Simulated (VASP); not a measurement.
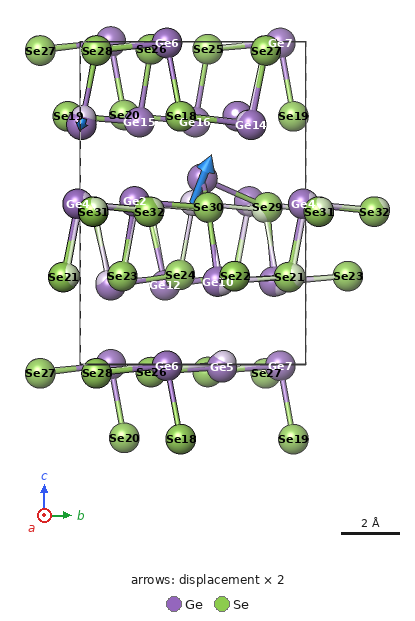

A relaxation of a defect cell of composition Ge₁₇Se₁₅. The starting structure is drawn faded, the final one solid; blue arrows show the displacements, magnified 2 times.

The picture is a ball-and-stick view of the cell of the calculation (origin shifted), seen along the a axis.

The run lets the atoms move in a fixed cell.

Theory: VASP 6.6.1, Kohn-Sham DFT of a periodic cell, PBE, VASP PAW PBE potentials, recommended.

Input file:
```
ALGO = Normal
EDIFF = 1E-6
EDIFFG = -0.025
ENCUT = 450
GGA = PE
IBRION = 2
ICORELEVEL = 1
ISIF = 2
ISMEAR = 0
ISYM = 0
LASPH = T
LCHARG = F
LREAL = Auto
LUSENCCL = F
LWAVE = F
NELECT = 330.0
NELM = 80
NSW = 70
PREC = Normal
SIGMA = 0.01
```

Run as
```bash
cat potpaw_PBE.64/Ge_d/POTCAR potpaw_PBE.64/Se/POTCAR > POTCAR
mpirun -np 1 vasp_std > vasp.out
```

What did the optimiser do to the structure, and how much energy did it gain?

Answer. The largest move is that of a Ge atom, 0.93 Å along [1 1 2]. By element the largest moves are Ge 0.93 Å, Se 0.15 Å. The cell stays as it was. Some distances before and after: Ge–Se 2.587 → 3.453 Å, Ge–Se 2.458 → 2.639 Å, Ge–Ge 2.679 → 2.563 Å, Ge–Ge 2.445 → 2.558 Å. Near contacts open, among them: Ge–Se (2.59 → 3.45 Å). Bond angles that change, for instance: Ge–Se–Ge 102.9° → 114.1°, Ge–Ge–Ge 98.6° → 105.8°, Ge–Se–Ge 102.9° → 108.1°. After 33 geometry steps the energy has fallen by 0.750 eV per cell of the calculation. The largest force component goes from 0.93 to 0.023 eV/Å. It ran on 1 × NVIDIA H100 80GB with 1 thread of AMD EPYC 7R13 Processor (Zen 3), with other jobs on the host.

Time and hardware: the PBE relaxation behind this (32 atoms in its input) took 69 min of wall time on one NVIDIA H100 GPU, with one MPI rank of AMD EPYC 7R13 (Zen 3). The machine and GPU were shared with other jobs.
